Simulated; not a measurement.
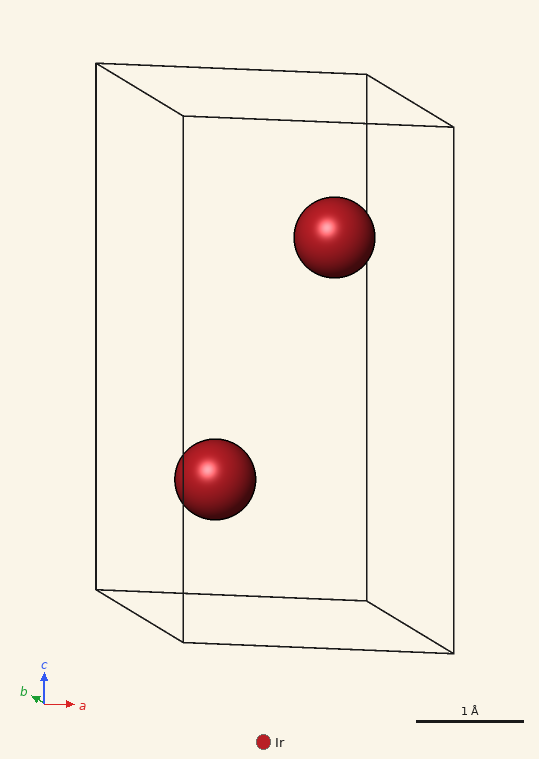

Crystal structure, ball-and-stick style, seen slightly off an axis. Atoms at the boundary of the simulation cell (the box) are drawn once for each face, edge or corner they touch.

The input file of the run:
```yaml
crystal:
  lattice:
    - [2.5891457279, 0.0, 0.0]
    - [-1.2945728639, 2.2422659744, 0.0]
    - [0.0, 0.0, 5.0390107936]
  atoms:
    - { symbol: Ir, position: [0.6666666667, 0.3333333333, 0.75] }
    - { symbol: Ir, position: [0.3333333333, 0.6666666667, 0.25] }
basis:
  ecutwfc: 420
kpoints:
  mp_grid: { grid: [21, 21, 12] }
hamiltonian:
  xc: lda
scf:
  occupations: { method: gaussian, width: 0.15 }
output:
  forces: true
  stress: true
  eigenvalues: true
```

Level of theory and settings: DFT LDA, scalar-relativistic, plane waves, PAW, plane-wave cutoff 420 eV, 21×21×12 k-points, Gaussian smearing of 0.15 eV, no spin polarisation.

### What does the calculation say: metal or gapped?

No gap: in this calculation bands cross the Fermi level.

### What is the pressure at this volume?

The computed pressure is -3.5 GPa (stretched: it would shrink). The stress isn't hydrostatic: its largest component is 44.8 GPa in size.

It goes back to a structure listed in the Materials Project. The cell was then strained or its atoms displaced on purpose. It went into a calculation with the program.

Cost: the LDA single point behind this (2 atoms in its input) took 7.4 s of wall time on one thread (processor not recorded). The program was a development build.
